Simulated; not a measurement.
# Geometry relaxation, with input and output: Mg₈HO₈ (charge +1) (part 2 of 2)

Continued. System: Mg₈HO₈ (defect cell, 17 atoms in the cell, total charge +1). Method: DFT PBE, scalar-relativistic, plane waves, PAW, PAW set soft_1, no spin polarisation; cutoff 420 eV, 3×3×3 k-mesh, Gaussian smearing of 0.02 eV. The structure derives from an entry of the Crystallography Open Database. It belongs to a series of runs on one base structure; here: end point B relaxed.

Geometry of the input (Å; fractional positions):
```
0.0000  4.2202  4.2202
4.2202  0.0000  4.2202
4.2202  4.2202  0.0000
Mg 0.0000  0.0000  0.0000
O  0.2500  0.2500  0.2500
Mg 0.0000  -0.0000  0.5000
O  0.2500  0.2500  0.7500
Mg 0.0000  0.5000  -0.0000
O  0.2500  0.7500  0.2500
Mg 0.0000  0.5000  0.5000
O  0.2500  0.7500  0.7500
Mg 0.5000  0.0000  -0.0000
O  0.7500  0.2500  0.2500
Mg 0.5000  0.0000  0.5000
O  0.7500  0.2500  0.7500
Mg 0.5000  0.5000  -0.0000
O  0.7500  0.7500  0.2500
Mg 0.5000  0.5000  0.5000
O  0.7500  0.7500  0.7500
H  0.3849  -0.1249  0.3665
```

**Output, continued**
```
  k-point 0: bands = ["-64.2359", "-64.2285", "-64.2284", "-64.1421", "-64.1377", "-64.1377", "-63.6176", "-63.5988", "-31.1260", "-31.0566", "-31.0565", "-30.9940", "-30.9770", "-30.9770", "-30.9621", "-30.9620", "-30.9595", "-30.9431", "-30.9230", "-30.9230", "-30.8942", "-30.8937", "-30.8937", "-30.8751", "-30.8751", "-30.8703", "-30.3888", "-30.3807", "-30.3807", "-30.3664", "-30.3643", "-30.3643", "-11.7091", "-8.8818", "-7.9954", "-7.5991", "-7.5916", "-7.5916", "-7.3726", "-7.3725", "0.3062", "3.1269", "3.1269", "3.7204", "3.8418", "3.9680", "3.9681", "5.4718", "6.1769", "6.1769", "6.8533", "6.9202", "6.9203", "6.9892", "7.0011", "7.0012", "7.6269", "7.6269", "7.6867", "7.7406", "7.7407", "8.0703", "8.1233", "8.1233", "12.3356", "14.5928", "15.9403", "16.1162", "16.1163", "16.6216", "17.3366", "17.3366", "17.7461", "17.7463", "18.2542", "19.7416", "20.4252", "20.4252", "20.8660", "20.9641", "21.1543"]
  k-point 1: bands = ["-64.2353", "-64.2291", "-64.2284", "-64.1413", "-64.1385", "-64.1378", "-63.6176", "-63.5988", "-31.1162", "-31.0640", "-31.0541", "-30.9871", "-30.9746", "-30.9736", "-30.9664", "-30.9599", "-30.9526", "-30.9457", "-30.9292", "-30.9246", "-30.8972", "-30.8906", "-30.8897", "-30.8808", "-30.8787", "-30.8738", "-30.3892", "-30.3818", "-30.3810", "-30.3669", "-30.3654", "-30.3646", "-11.6908", "-8.7339", "-8.0244", "-7.8177", "-7.5533", "-7.5488", "-7.4351", "-7.4304", "0.4302", "3.4525", "3.7732", "4.0492", "4.1986", "4.3275", "4.5229", "5.3287", "5.8764", "6.2607", "6.2624", "6.4331", "6.5874", "6.7240", "6.8304", "6.8944", "6.9850", "7.0551", "7.1074", "7.4506", "7.7390", "7.7518", "7.9344", "7.9720", "13.5701", "15.1613", "16.3607", "17.0244", "17.1388", "17.3538", "17.8061", "17.9550", "18.3558", "18.7357", "19.0245", "19.5926", "20.1186", "20.1222", "20.4929", "20.7542", "20.9218"]
  k-point 2: bands = ["-64.2353", "-64.2289", "-64.2285", "-64.1413", "-64.1386", "-64.1377", "-63.6176", "-63.5988", "-31.1163", "-31.0639", "-31.0542", "-30.9871", "-30.9747", "-30.9736", "-30.9663", "-30.9599", "-30.9526", "-30.9457", "-30.9292", "-30.9246", "-30.8972", "-30.8907", "-30.8897", "-30.8808", "-30.8787", "-30.8738", "-30.3892", "-30.3818", "-30.3810", "-30.3669", "-30.3654", "-30.3646", "-11.6908", "-8.7339", "-8.0245", "-7.8177", "-7.5534", "-7.5487", "-7.4351", "-7.4304", "0.4302", "3.4525", "3.7732", "4.0492", "4.1987", "4.3274", "4.5230", "5.3287", "5.8765", "6.2607", "6.2624", "6.4329", "6.5874", "6.7240", "6.8303", "6.8944", "6.9851", "7.0551", "7.1074", "7.4506", "7.7389", "7.7518", "7.9344", "7.9721", "13.5702", "15.1614", "16.3605", "17.0243", "17.1388", "17.3538", "17.8061", "17.9550", "18.3558", "18.7356", "19.0245", "19.5926", "20.1186", "20.1221", "20.4929", "20.7542", "20.9217"]
  k-point 13: bands = ["-64.2353", "-64.2290", "-64.2284", "-64.1413", "-64.1386", "-64.1377", "-63.6176", "-63.5988", "-31.1146", "-31.0626", "-31.0538", "-30.9805", "-30.9740", "-30.9712", "-30.9614", "-30.9569", "-30.9568", "-30.9461", "-30.9332", "-30.9257", "-30.8971", "-30.8935", "-30.8918", "-30.8835", "-30.8804", "-30.8738", "-30.3901", "-30.3820", "-30.3814", "-30.3676", "-30.3655", "-30.3649", "-11.6783", "-8.5854", "-8.0227", "-7.9759", "-7.6266", "-7.6057", "-7.4434", "-7.3813", "0.6415", "3.7574", "4.0267", "4.4886", "4.7424", "4.7952", "4.9330", "5.0828", "5.3267", "5.5497", "5.9206", "5.9313", "6.4476", "6.5906", "6.6343", "6.7625", "7.0003", "7.1079", "7.2389", "7.2757", "7.3318", "7.4453", "7.6177", "7.8556", "14.9018", "16.0040", "16.2861", "17.1273", "17.9601", "18.1434", "18.4488", "18.7045", "18.7316", "19.0957", "19.2338", "19.6632", "19.8824", "19.9259", "20.0501", "20.2414", "20.3913"]
--- Relaxed structure (11 steps of the walk, 11 accepted, 0 SCFs on fresh bases) ---
  F+E_penalty+E_count = -19977.43071902 eV   max|allowed force component| = 2.696e-3 eV/Å
  atoms:
    - { symbol: Mg, position: [-0.009085151695284252, 0.010627487218686235, -0.0009751582823083415] }
    - { symbol: O, position: [0.24644029581364618, 0.24879490945816962, 0.25218308445018134] }
    - { symbol: Mg, position: [-0.003227692388469697, 0.0012688328173957124, 0.5007790496849517] }
    - { symbol: O, position: [0.23173834806387916, 0.2562957522562621, 0.7557702956225858] }
    - { symbol: Mg, position: [-0.009086744186242113, 0.4995279958325506, -0.0009723916402858135] }
    - { symbol: O, position: [0.24643825968037297, 0.7526709374076934, 0.25218352111579917] }
    - { symbol: Mg, position: [-0.00909007352049232, 0.49953454959655685, 0.5101134217589214] }
    - { symbol: O, position: [0.24643229697463598, 0.7526726396015854, 0.748311187773973] }
    - { symbol: Mg, position: [0.48319265771899655, 0.019657403099831966, -0.022416604613867325] }
    - { symbol: O, position: [0.740378992881278, 0.25223104875589164, 0.25525378821118944] }
    - { symbol: Mg, position: [0.4831996565269427, 0.019643344231845605, 0.5191454126597747] }
    - { symbol: O, position: [0.7403682555893163, 0.25223784806306065, 0.7517282075574836] }
    - { symbol: Mg, position: [0.49113162361577267, 0.5031573940566793, 0.0026483429175314654] }
    - { symbol: O, position: [0.7421108306115254, 0.7528331196385918, 0.25231892803009426] }
    - { symbol: Mg, position: [0.4832033912454603, 0.4781121403129781, 0.5191386578063244] }
    - { symbol: O, position: [0.7403636721201453, 0.7557595879487699, 0.7517309917794639] }
    - { symbol: H, position: [0.5403671009485169, -0.17990120029654882, 0.31954506516818776] }
```

**Trajectory as extended XYZ (Å, eV, eV/Å), 6 of the 11 frames kept, from step=1 to step=11**
```
17
Lattice="0.0000 4.2202 4.2202 4.2202 0.0000 4.2202 4.2202 4.2202 0.0000" Properties=species:S:1:pos:R:3:forces:R:3 step=1 energy=-19975.41214
Mg    0.0000    0.0000    0.0000    0.6487  -0.6914   0.7649
O     2.1101    2.1101    2.1101   -0.5329   0.5147  -0.4853
Mg    2.1101    2.1101    0.0000    1.2751  -1.2179  -1.2886
O     4.2202    4.2202    2.1101   -0.0035   0.0048   0.0032
Mg    2.1101    0.0000    2.1101   -0.7661  -0.7026  -0.6498
O     4.2202    2.1101    4.2202    0.4729   0.4974   0.5191
Mg    4.2202    2.1101    2.1101    0.7075   0.7713  -0.6974
O     6.3303    4.2202    4.2202   -0.4421  -0.4207   0.4456
Mg    0.0000    2.1101    2.1101   -1.5328  -1.6281   1.5175
O     2.1101    4.2202    4.2202    0.0041   0.0022  -0.0044
Mg    2.1101    4.2202    2.1101    1.5199   1.4294   1.3531
O     4.2202    6.3303    4.2202   -0.0019  -0.0037  -0.0054
Mg    2.1101    2.1101    4.2202   -0.6845   0.6421   0.6945
O     4.2202    4.2202    6.3303    0.5990  -0.6209  -0.5940
Mg    4.2202    4.2202    4.2202   -1.3322   1.3933  -1.4971
O     6.3303    6.3303    6.3303    0.0053  -0.0039   0.0018
H     1.0196    3.1709    1.0973    0.0635   0.0339  -0.0778
17
Lattice="0.0000 4.2202 4.2202 4.2202 0.0000 4.2202 4.2202 4.2202 0.0000" Properties=species:S:1:pos:R:3:forces:R:3 step=3 energy=-19976.10199
Mg    0.0205   -0.0194    0.0175   -0.0374   0.0227   0.0192
O     2.0677    2.1494    2.0755   -0.0232   0.0373  -0.0546
Mg    2.1581    2.0666   -0.0491   -0.0887   0.0848   0.0882
O     4.2263    4.2119    2.1045   -0.0305   0.0327   0.0298
Mg    2.0928   -0.0189    2.0898   -0.0227   0.0149   0.0344
O     4.2533    2.1471    4.2610    0.0361   0.0207   0.0029
Mg    4.2382    2.1265    2.0918   -0.0020   0.0368   0.0068
O     6.3001    4.1936    4.2510    0.0463   0.0271  -0.0499
Mg   -0.0628    2.0398    2.1717    0.0278   0.0078  -0.0289
O     2.1097    4.2222    4.2211    0.0064   0.0027  -0.0067
Mg    2.1749    4.2776    2.1617   -0.0306  -0.0490  -0.0472
O     4.2199    6.3324    4.2250   -0.0116  -0.0162  -0.0179
Mg    2.0901    2.1312    4.2399    0.0429  -0.0564  -0.0387
O     4.2690    4.1679    6.2822    0.1968  -0.1880  -0.1984
Mg    4.1698    4.2753    4.1566    0.0522  -0.0551   0.0362
O     6.3250    6.3333    6.3301    0.0202  -0.0189   0.0135
H     1.0094    3.1769    1.1093   -0.1821   0.0960   0.2113
17
Lattice="0.0000 4.2202 4.2202 4.2202 0.0000 4.2202 4.2202 4.2202 0.0000" Properties=species:S:1:pos:R:3:forces:R:3 step=5 energy=-19976.32408
Mg    0.0249   -0.0223    0.0137   -0.0892   0.0978   0.1462
O     2.0583    2.1606    2.0640    0.3041  -0.2821   0.2106
Mg    2.1408    2.0875   -0.0335   -0.1840   0.1744   0.1796
O     4.2262    4.2114    2.1046    0.0969  -0.1059  -0.0959
Mg    2.0953   -0.0225    2.0842   -0.1531   0.0882   0.0869
O     4.2594    2.1525    4.2640   -0.2345  -0.3096  -0.3461
Mg    4.2462    2.1287    2.0832   -0.0834   0.1684   0.0908
O     6.3146    4.2052    4.2359    0.3515   0.2485  -0.3645
Mg   -0.0710    2.0119    2.1781    0.0796  -0.1840  -0.0885
O     2.1164    4.2282    4.2146   -0.0790  -0.0787   0.0830
Mg    2.1948    4.2780    2.1561    0.1339  -0.1114  -0.1152
O     4.2134    6.3250    4.2187    0.0885   0.0814   0.1008
Mg    2.0971    2.1259    4.2323    0.1424  -0.1248  -0.1393
O     4.3285    4.1081    6.2232    0.5095  -0.5710  -0.4926
Mg    4.1775    4.2717    4.1390    0.1237  -0.1282  -0.1187
O     6.3311    6.3264    6.3363   -0.1003   0.0848  -0.0911
H     0.9084    3.2373    1.2256   -0.9067   0.9520   0.9540
17
Lattice="0.0000 4.2202 4.2202 4.2202 0.0000 4.2202 4.2202 4.2202 0.0000" Properties=species:S:1:pos:R:3:forces:R:3 step=7 energy=-19977.27684
Mg    0.0320   -0.0303    0.0155   -0.0207   0.0283   0.0553
O     2.1045    2.1167    2.0863    0.0920  -0.0946   0.0762
Mg    2.1146    2.1064   -0.0057   -0.0364   0.0369   0.0361
O     4.2505    4.1875    2.0804   -0.0034   0.0010   0.0036
Mg    2.0931   -0.0302    2.0770   -0.0552   0.0309   0.0224
O     4.2398    2.1100    4.2183   -0.0643  -0.0779  -0.0760
Mg    4.2524    2.1298    2.0767   -0.0378   0.0506   0.0370
O     6.3460    4.2097    4.2036    0.0264   0.0223  -0.0269
Mg   -0.0448    1.9703    2.1529    0.0343  -0.2535  -0.0336
O     2.1268    4.2151    4.2047    0.0060  -0.0337  -0.0078
Mg    2.2388    4.2545    2.1401    0.2530  -0.0108  -0.0061
O     4.2252    6.3117    4.2065    0.0401   0.0012  -0.0031
Mg    2.1242    2.0985    4.2043    0.0489  -0.0401  -0.0508
O     4.3140    4.1251    6.2372    0.8632  -0.9310  -0.8348
Mg    4.1938    4.2489    4.0959    0.0015  -0.0052  -0.2474
O     6.3441    6.3128    6.3245    0.0014   0.0011  -0.0416
H     0.7069    3.4769    1.4214   -1.1490   1.2742   1.0975
17
Lattice="0.0000 4.2202 4.2202 4.2202 0.0000 4.2202 4.2202 4.2202 0.0000" Properties=species:S:1:pos:R:3:forces:R:3 step=9 energy=-19977.43055
Mg    0.0403   -0.0421    0.0075    0.0085  -0.0077  -0.0306
O     2.1134    2.1050    2.0894    0.0098  -0.0089   0.0068
Mg    2.1181    2.1006   -0.0076    0.0133  -0.0135  -0.0132
O     4.2710    4.1673    2.0598    0.0025  -0.0025  -0.0025
Mg    2.1029   -0.0421    2.0703    0.0305  -0.0077  -0.0089
O     4.2412    2.1048    4.2172   -0.0072  -0.0087  -0.0099
Mg    4.2605    2.1159    2.0702    0.0087  -0.0303  -0.0091
O     6.3342    4.1977    4.2167    0.0087   0.0084  -0.0090
Mg   -0.0119    1.9432    2.1222   -0.0065   0.0255   0.0069
O     2.1422    4.2017    4.1883   -0.0092   0.0038   0.0099
Mg    2.2741    4.2305    2.1220   -0.0228   0.0048   0.0062
O     4.2373    6.2967    4.1882   -0.0043   0.0080   0.0104
Mg    2.1349    2.0839    4.1956   -0.0068   0.0061   0.0070
O     4.2427    4.1969    6.3078    0.0070  -0.0116  -0.0048
Mg    4.2087    4.2304    4.0571   -0.0055   0.0046   0.0213
O     6.3626    6.2966    6.3135   -0.0099   0.0084   0.0043
H     0.5900    3.6262    1.5215   -0.0168   0.0213   0.0150
17
Lattice="0.0000 4.2202 4.2202 4.2202 0.0000 4.2202 4.2202 4.2202 0.0000" Properties=species:S:1:pos:R:3:forces:R:3 step=11 energy=-19977.43072
Mg    0.0407   -0.0425    0.0065   -0.0003   0.0002  -0.0027
O     2.1142    2.1043    2.0900   -0.0002  -0.0005   0.0005
Mg    2.1187    2.0998   -0.0083    0.0010  -0.0013  -0.0009
O     4.2711    4.1675    2.0596   -0.0002   0.0007  -0.0001
Mg    2.1040   -0.0425    2.0698    0.0025   0.0002   0.0004
O     4.2407    2.1043    4.2164   -0.0004  -0.0007   0.0003
Mg    4.2609    2.1144    2.0698   -0.0003  -0.0021   0.0004
O     6.3345    4.1980    4.2164    0.0003   0.0003   0.0000
Mg   -0.0116    1.9446    2.1221   -0.0016  -0.0002   0.0018
O     2.1417    4.2018    4.1890    0.0007   0.0003  -0.0007
Mg    2.2738    4.2301    2.1221    0.0008   0.0015   0.0021
O     4.2369    6.2969    4.1890   -0.0005  -0.0005  -0.0007
Mg    2.1346    2.0838    4.1961    0.0000   0.0005  -0.0002
O     4.2419    4.1967    6.3090   -0.0011   0.0013   0.0011
Mg    4.2086    4.2301    4.0569   -0.0021   0.0017  -0.0010
O     6.3619    6.2969    6.3139    0.0006  -0.0005   0.0006
H     0.5893    3.6290    1.5212    0.0009  -0.0009  -0.0009
```

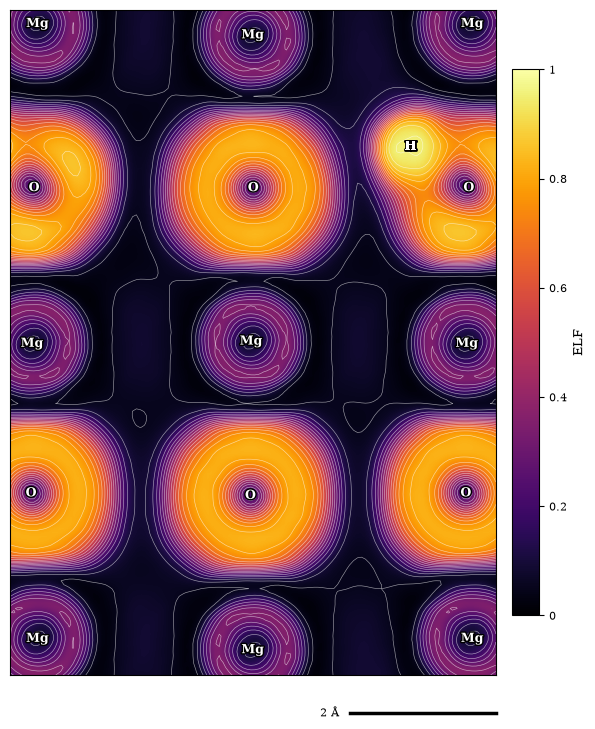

ELF on the (011̄) plane of the calculation cell. Mg–O (2.00 Å): the ELF is about 0.35 at the midpoint. Mg–O (2.05 Å): the ELF is about 0.35 at the midpoint. Mg–O (2.10 Å): the ELF is about 0.35 at the midpoint. Mg–O (2.12 Å): the ELF is about 0.35 at the midpoint. The plotted fields are those of the smooth pseudo-waves, so they aren't physical inside the PAW spheres.

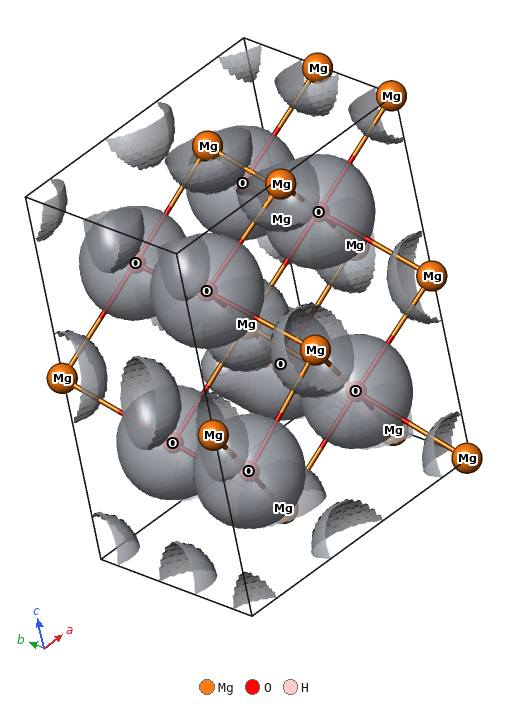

Isosurface of the valence pseudo-density at 0.6 e/Å³ (grey), seen slightly off an axis. Sticks mark near contacts. The outline is the calculation cell. At this value the density breaks into separate islands; it holds about 80 % of the electrons treated as valence (semicore included). It is pinched off along the Mg–O (2.00 Å), Mg–O (2.05 Å) and Mg–O (2.10 Å) contacts. On the grid the lowest density along these lines, outside the cores, is 2.3 e/Å³ (O–H, 0.98 Å), 0.35 e/Å³ (Mg–O, 2.00 Å), 0.31 e/Å³ (Mg–O, 2.05 Å) and 0.28 e/Å³ (Mg–O, 2.10 Å).

Cost: a run of the PBE relaxation behind this (17 atoms in its input) needed 85 s of wall time on 2 threads of Arm Neoverse V2, with a peak memory of 0.52 GiB. Launch command: `dft run input.yaml --threads 2 --pin off --max-ram 5120MiB --backend cpu --events-out ev --progress --plain --runs-dir out`. The host was shared, so the time is rough. The program was a development build.
